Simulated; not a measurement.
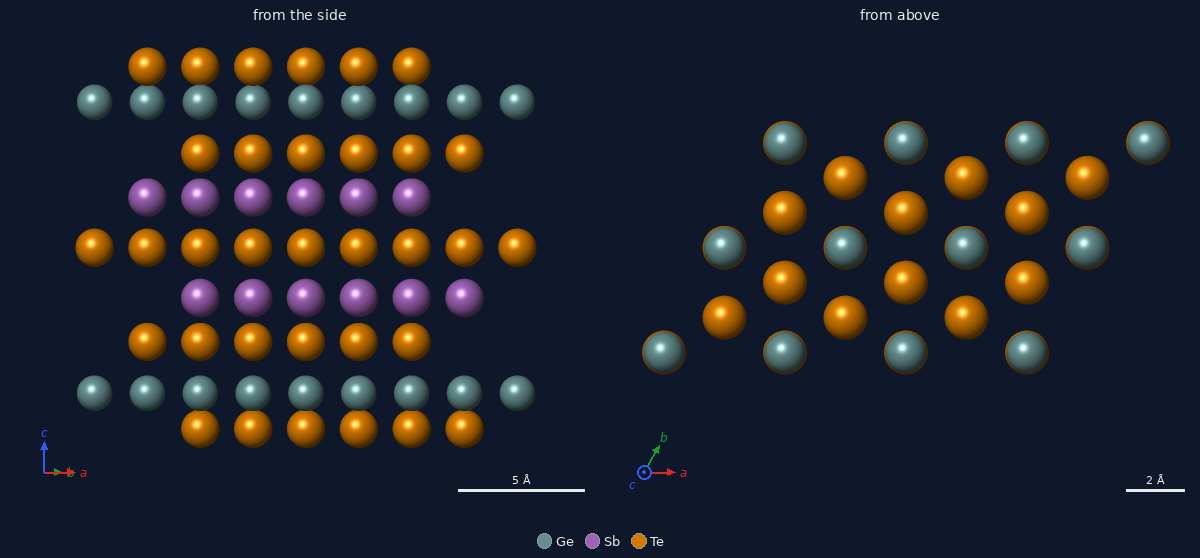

A spheres-only picture of a periodic slab, seen from the side and from above. The surface normal points up in side views; the vacuum is left out. 3×2 cells are drawn in the plane, with atoms at the edges repeated.

The cell holds 2 Ge, 2 Sb, 5 Te.

Q: Which species face the vacuum on either side?

A: The top face ends in Te, the bottom face in Te. The two faces are alike.

Q: What is its extent along the surface normal?

A: About 14 Å from the lowest to the highest atom.

Q: Name the atomic layers in order from the top face down.

A: Nine planes: Te / Ge / Te / Sb / Te / Sb / Te / Ge / Te.

Origin of the cell: a structure listed in the Materials Project. The crystal was then opened or pressed together across a cut. It went into a calculation with the program.

The PBEsol single point behind this (9 atoms in its input) needed 34 s of wall time on 2 threads of Intel Xeon Platinum 8375C (Ice Lake), with a peak memory of 1.3 GiB. The host was shared, so the time is rough. The program was a development build.
